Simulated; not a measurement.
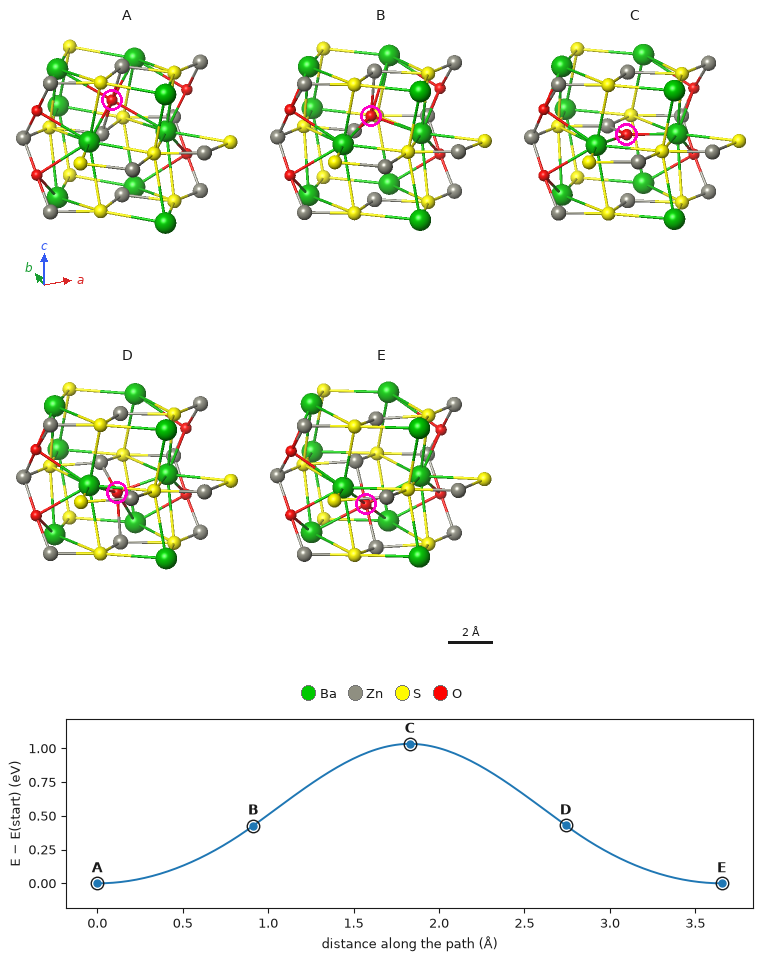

A nudged-elastic-band calculation for a defect cell of composition Ba4Zn4S4O3 with an O vacancy (15 atoms in the cell). Images are numbered from 0 (start) to 4 (end). Frames A to E are images 0, 1, 2, 3, 4. A ball-and-stick model of the atoms within 5.7 Å of the middle of the path, seen slightly off an axis. The moving atom is ringed, with any periodic copies. Bonds to atoms that aren't drawn are left out.

Theory: DFT, PAW plane waves, PBE. Run with plane-wave cutoff 420 eV; k-point mesh 2 × 2 × 2; Fermi-Dirac smearing 0.1 eV; 3 movable images; climbing image; force threshold 0.05 eV/Å; iteration limit 40.

Question: Read off the barrier and say what moves.

Answer: It is a vacancy jump: a nearby atom moves into the empty site and leaves its own site empty. An O atom travels furthest, 3.09 Å from end to end, along −c, on a path that bends up to 0.57 Å away from the straight line. At the highest image its nearest neighbour (Zn) is 1.84 Å away, against 2.09 Å at the start, and the surrounding atoms stand up to 0.29 Å off the mean of their end positions. The barrier is about 1.03 eV in both directions, with image 2 at the top; the ends have the same energy. The band converged in 12 iterations. The largest component of the band force went from 180 to 0.049 eV/Å. The climbing image converged on the top of the path. Its curvatures weren't checked.

Limits of the set-up: the periodic images lie only 6.2 Å apart, so the values are limited by the cell's size.

Time and hardware: the run behind this (15 atoms in its input) took 4.3 min on 4 threads of Arm Neoverse V1, with a peak memory of 1.5 GiB. Command: `dft run input.yaml --threads 4 --pin off --max-ram 8192MiB --backend cpu --events-out ev --progress --plain --runs-dir out`. The host was shared, and the program was a development build.
